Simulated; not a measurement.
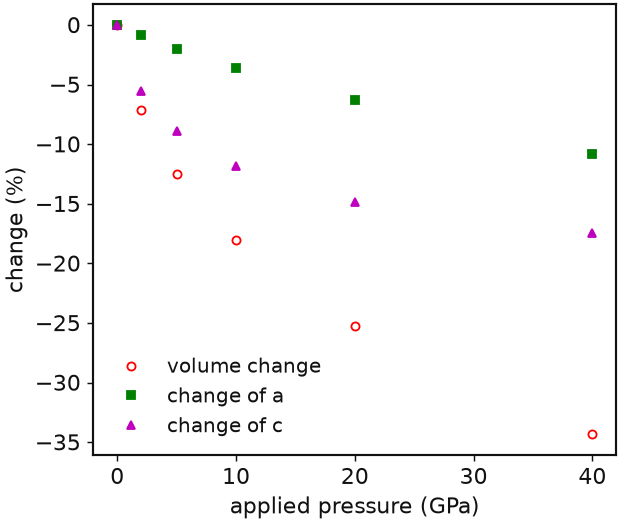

Plotted: volume change, change of a and change of c against applied pressure for ZrS₂, space group P-3m1 (No. 164).

Cell as given: a = 3.691 Å, b = 3.691 Å, c = 6.096 Å, α = 90.00°, β = 90.00°, γ = 120.00°; 3 atoms.

Calculation: volume, enthalpy and cell of a crystal along a series of hydrostatic pressures at zero temperature, keeping its symmetry; changes are against the given cell; the k mesh follows the cell and the gap; plane waves with PAW datasets, Γ-centred k mesh. Level: r2SCAN, no spin polarisation.

- wave cutoff: 500 eV
- occupations: Gaussian
- k mesh at zero pressure: 12×12×6
- smearing width at zero pressure: 0.02 eV

The change of b equals the change of a.

Read off the course of the volume change.

It falls from 0.00 % at applied pressure 0 GPa to −34.35 % at 40 GPa.

What does the change of a do across the range?

It falls from 0.00 % at applied pressure 0 GPa to −10.84 % at 40 GPa.

Limits of the calculation: a crossing between the sampled k points may be missed; narrow smearing for a metal.

Cost: 6 timed runs behind this (inputs of 3 atoms) took 48 to 80 s of wall time each (median 64 s), on one thread of Arm Neoverse V2 or Intel Xeon Platinum 8488C (Sapphire Rapids). Of these: r2SCAN cell relaxation, 58 s. The hosts were shared, and the program was a development build.
